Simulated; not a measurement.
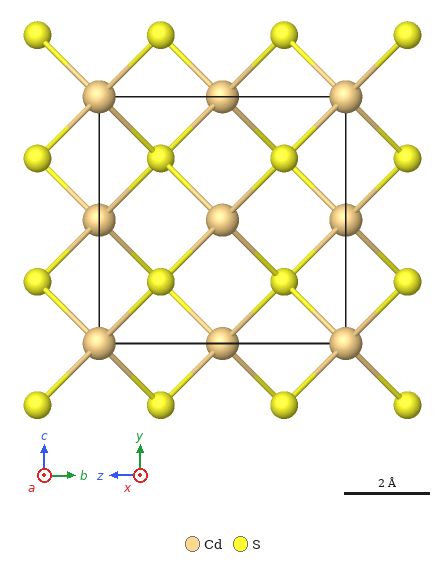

Energy scan for solid CdS (F-43m), in which the ratio of the cell's length along z to its lengths across, counted as 1 for the reference, is changed at fixed volume (a tetragonal or Bain path), with the atoms kept at their fractional coordinates. x, y and z are the Cartesian axes of the input. The picture shows the reference cell. Style: ball-and-stick. Shown: the conventional cell (4 times the calculation's cell), along the a axis. Lengths and directions refer to the drawn axes.

All numbers below come from DFT r2SCAN, scalar-relativistic, plane waves, PAW. Set-up: plane-wave cutoff 500 eV; k-point mesh 10 × 10 × 10; occupations gaussian; smearing width 0.05 eV; no spin polarisation. Energies (free energies at the smearing named) are counted from the cell as listed in its source, which wasn't relaxed.

```
CELL_PARAMETERS angstrom
0.00000 2.91000 2.91000
2.91000 0.00000 2.91000
2.91000 2.91000 0.00000
ATOMIC_POSITIONS crystal
Cd 0.00000 0.00000 0.00000
S 0.75000 0.75000 0.75000
```

What energies does the calculation give (the relative ratio: 0.650, 0.707, 0.780, 0.850, 0.920, 0.960, 1.000, 1.050, 1.100, 1.200, 1.300, 1.414, 1.500)?

Answer.
| axial ratio over its reference value | ΔE (meV/atom) |
| --- | --- |
| 0.650 | 103.2 |
| 0.707 | 65.0 |
| 0.780 | 34.8 |
| 0.850 | 16.4 |
| 0.920 | 4.9 |
| 0.960 | 1.3 |
| 1.000 | 0.0 |
| 1.050 | 2.2 |
| 1.100 | 9.2 |
| 1.200 | 40.2 |
| 1.300 | 97.3 |
| 1.414 | 197.6 |
| 1.500 | 298.2 |

Of the computed points the lowest is at the relative ratio 1.00, 0.0 meV/atom. The end points stand at 103.2 meV/atom (0.65) and 298.2 meV/atom (1.50). The unrelaxed reference is under a pressure of 1.9 GPa. The distortion takes the space group from F-43m to I-4m2. At the relative ratio 1.50 the cell of the drawing goes a 5.820 → 5.084 Å, b 5.820 → 7.626 Å, c 5.820 → 5.084 Å. The band gap on the mesh, 1.61 eV in the reference, closes at 1.50.

The computed profile:

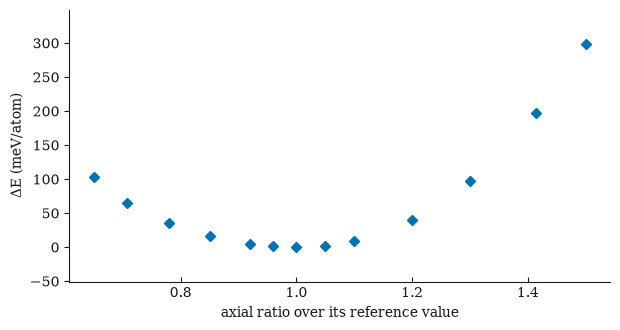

Time and hardware: 13 of the runs behind this (r2SCAN single point; inputs of 2 atoms) needed 8.8 to 23 s of wall time each (median 18 s), on one thread of Arm Neoverse V1. Launch command: `dft run input.yaml --threads 1 --pin off --max-ram 2560MiB --backend cpu --events-out ev --progress --plain --runs-dir out`. The hosts were shared with other jobs. The program was a development build.
